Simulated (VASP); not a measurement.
```
CELL_PARAMETERS angstrom
3.21550 0.00000 0.00000
-1.60775 2.78470 0.00000
0.00000 0.00000 17.08900
ATOMIC_POSITIONS crystal
Cu 0.00000 0.00000 0.00000
Cu 0.66667 0.33333 0.33333
Cu 0.33333 0.66667 0.66667
Sc 0.33333 0.66667 0.16667
Sc 0.00000 0.00000 0.50000
Sc 0.66667 0.33333 0.83333
O 0.66667 0.33333 0.22813
O 0.33333 0.66667 0.56147
O 0.00000 0.00000 0.89480
O 0.00000 0.00000 0.10520
O 0.66667 0.33333 0.43853
O 0.33333 0.66667 0.77187
```

Space group R-3m; not relaxed (largest force 0.9 eV/Å); computed pressure about 4 GPa in this cell.

Computed with VASP, Kohn-Sham DFT of a periodic cell, PBE, VASP PAW PBE potentials, recommended.

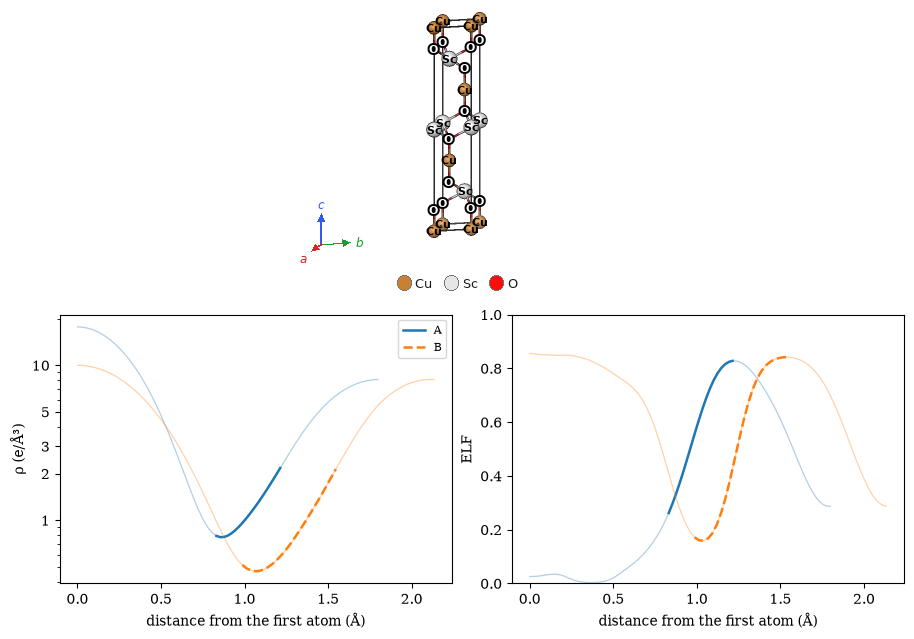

ScCuO₂. Valence pseudo-density and electron localisation function along straight lines between neighbouring atoms. Thin, pale parts lie inside the atomic spheres. The structure is drawn too.

The density is the valence pseudo-density of a PAW calculation; it isn't the true density close to the nuclei.

Q: Which curve belongs to which contact (Cu–O and Sc–O)? The first atom named is at distance zero.

A: Curve A: Cu–O (1.80 Å): the density is about 0.8 e/Å³ at the midpoint; the ELF peaks at about 0.85 in the valence shell of O, 0.6 Å from its nucleus, and is about 0.40 at the midpoint. Curve B: Sc–O (2.13 Å): the density is about 0.47 e/Å³ at the midpoint; the ELF peaks at about 0.85 in the valence shell of O, 0.6 Å from its nucleus, and drops to about 0.15 between the two atoms: no localised pair shows between them.

Time and hardware: the PBE single point behind this (4 atoms in its input) took 7.6 min on one MPI rank of Intel Xeon Platinum 8559C (Emerald Rapids). Launch command: `mpirun -np 1 vasp_std > vasp.out`. The host was shared with other jobs, which can slow a run.
